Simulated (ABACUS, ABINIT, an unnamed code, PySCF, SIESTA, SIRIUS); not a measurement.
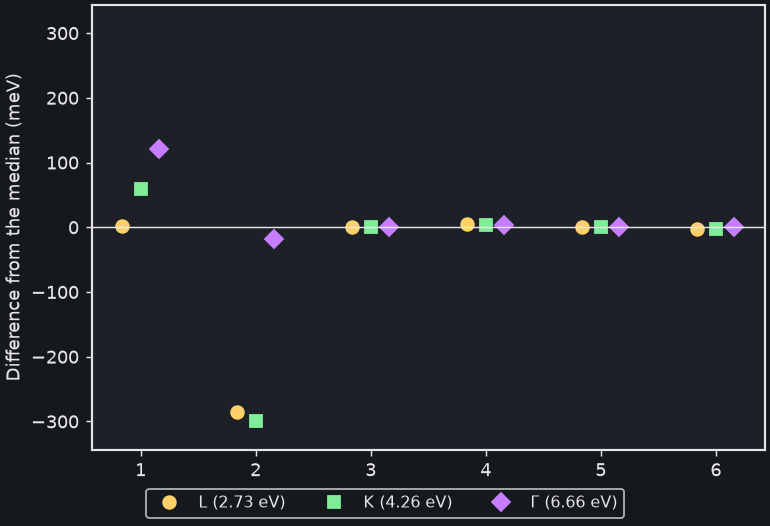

Lowest conduction level at each named k point, counted from the valence-band top at L, for rocksalt RbH, space group Fm-3m (No. 225), 2 atoms in the primitive cell; cubic a = 6.037 Å. Six programs ran PBEsol (no spin polarisation, no spin-orbit coupling) on the same cell and 8×8×8 k mesh. The plot shows each result less the median of the plane-wave and all-electron runs, which the legend gives.

The programs are ABACUS, ABINIT, unnamed-code LAPW, PySCF, SIESTA and SIRIUS LAPW. Which number lies farthest out, and which program is it likely to be?

Answer. Number 2, off by −299 meV at K; it is PySCF (local basis). The numbers: 1 SIESTA; 2 PySCF; 3 ABACUS; 4 SIRIUS LAPW; 5 ABINIT; 6 unnamed-code LAPW.

The plane-wave and all-electron programs (ABACUS, unnamed-code LAPW, SIRIUS LAPW and ABINIT) agree within 7 meV at these points; some share their pseudopotentials, which pulls the median their way. SIESTA departs by up to +121 meV (at Γ) and PySCF departs by up to −299 meV (at K).

| program | kind | valence electrons | L (eV) | K (eV) | Γ (eV) |
| --- | --- | --- | --- | --- | --- |
| SIESTA | local basis | 10 | 2.734 | 4.318 | 6.777 |
| PySCF | local basis | 10 | 2.446 | 3.960 | 6.638 |
| ABACUS | plane waves | 10 | 2.732 | 4.259 | 6.656 |
| SIRIUS LAPW | all-electron | – | 2.737 | 4.263 | 6.660 |
| ABINIT | plane waves | 10 | 2.732 | 4.259 | 6.656 |
| unnamed-code LAPW | all-electron | – | 2.730 | 4.256 | 6.656 |

Settings. PseudoDojo 0.4 standard (PBEsol files), Fermi-Dirac smearing of 0.05 eV (SIESTA). DZVP-MOLOPT-SR/GTH-PBE (potentials made for PBE), 8×8×8 k mesh in the self-consistent step, Fermi-Dirac smearing of 0.05 eV (PySCF). PseudoDojo NC SR 0.4.1 PBEsol standard, 993 eV cutoff, Fermi-Dirac smearing of 0.05 eV (ABACUS). all-electron FP-LAPW, Fermi-Dirac smearing of 0.05 eV (SIRIUS). PseudoDojo NC SR PBEsol v0.4.1 standard, 980 eV cutoff, Fermi-Dirac smearing of 0.05 eV (ABINIT). all-electron LAPW, Fermi-Dirac smearing of 0.05 eV (unnamed code).

LDA, GGA and most meta-GGA functionals understate gaps. SIESTA and PySCF: the basis of atomic orbitals isn't converged, which shifts gaps and empty levels. PySCF: the potentials were made for another functional.

Wall-clock times with 2 atoms in the input: PBEsol single point in the unnamed code, 3 s on one thread. The hosts were shared, so the times are rough. The unnamed code was a development build.
